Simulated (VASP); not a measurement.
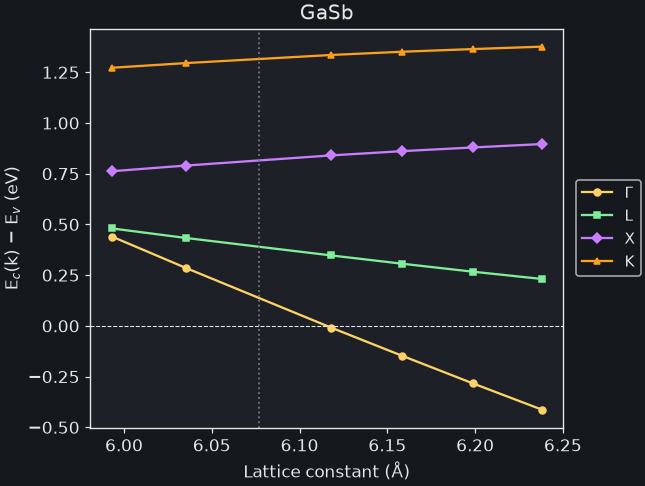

Lowest conduction level at each named k point, counted from the valence-band top at Γ. A negative value at Γ means that the s-like level, then filled, lies under the p-like triplet: the bands are inverted and there is no gap. One run is left out (dotted line).

System: zincblende GaSb, space group F-43m (No. 216), 2 atoms in the primitive cell. The cell is scaled uniformly. Method: PBEsol, VASP PAW PBE potentials, release 64 (Sb, Ga_d), no spin polarisation, no spin-orbit coupling, 8×8×8 k mesh, 520 eV cutoff, Fermi-Dirac smearing of 0.05 eV (VASP 6.6.1).

```csv
cell,Γ (eV),L (eV),X (eV),K (eV)
a = 5.993 Å,0.44,0.48,0.76,1.27
a = 6.035 Å,0.29,0.43,0.79,1.29
a = 6.118 Å,−0.01,0.35,0.84,1.33
a = 6.159 Å,−0.15,0.31,0.86,1.35
a = 6.199 Å,−0.28,0.27,0.88,1.36
a = 6.238 Å,−0.41,0.23,0.90,1.38
```

Question: Fill in the row for a = 6.077 Å.

Answer: Fits through the other points against the logarithm of the volume give 0.14 eV at Γ, 0.39 eV at L, 0.81 eV at X and 1.31 eV at K (straight lines). The run itself gives 0.14, 0.39, 0.82 and 1.32 eV, within 0.01 eV of the estimates.

Question: What are the deformation potentials dE/d ln V?

Answer: Straight lines against ln V have slopes of −7.1 eV at Γ, −2.1 eV at L, +1.1 eV at X and +0.9 eV at K.

The PAW data sets were made with another functional. Spin-orbit coupling is left out, which matters for Sb. LDA, GGA and most meta-GGA functionals understate gaps. Measured GaSb has a positive gap at its own volume; this functional understates it.

Wall time of the runs with 2 atoms in the input: PBEsol equation of state (5 runs), 18 to 28 s each; PBEsol single point, 22 s. They ran on one MPI rank of Intel Xeon Platinum 8375C (Ice Lake). Launch command: `mpirun -np 1 vasp_std > vasp.out`. This isn't a like-for-like benchmark. The hosts were shared with other jobs.
